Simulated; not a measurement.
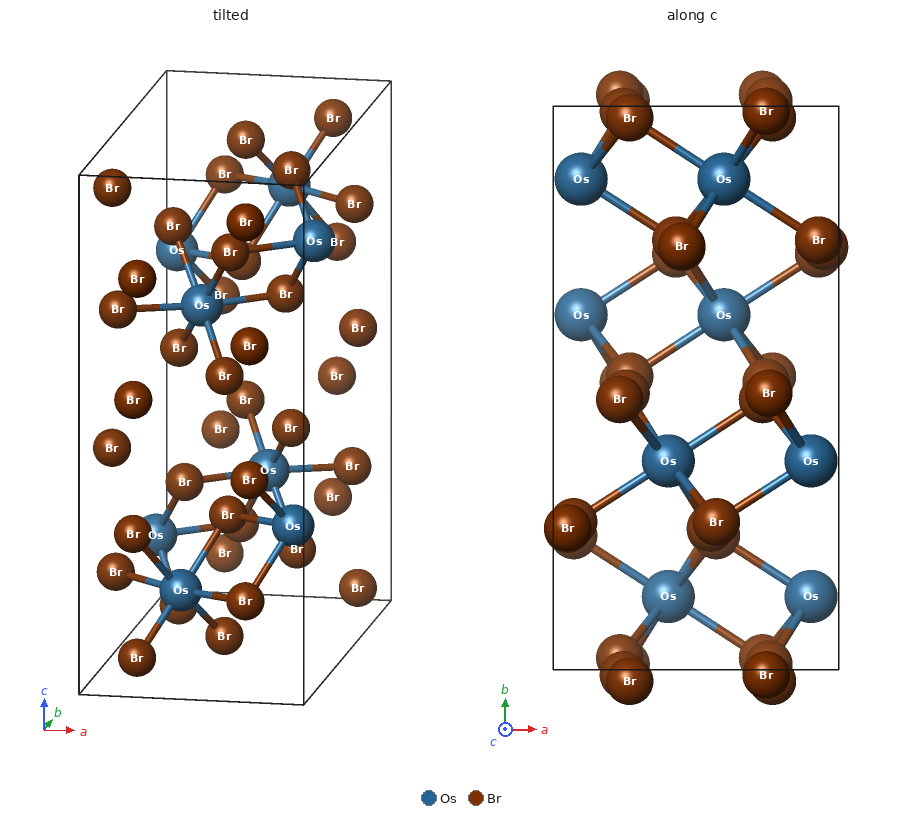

Shown here is a ball-and-stick view of the crystal, taken slightly off an axis and along the c axis. The edges of the conventional unit cell are marked.

The composition is OsBr4.

**Which atoms are bonded to Os?**

Six Br in a distorted octahedral arrangement.

**Does the bonding give isolated units, chains, sheets or a framework?**

The bonds build OsBr4 chains along [100].

The starting point was a structure listed in the Materials Project. Earlier steps of the study may have refined or changed the cell and positions. A calculation with the program used it as input.

The PBE single point behind this (40 atoms in its input) needed 51 s (wall time) on 8 threads of Intel Xeon 6975P-C (Granite Rapids), with a peak memory of 11 GiB. The host was shared, so the time is rough. The program was a development build.
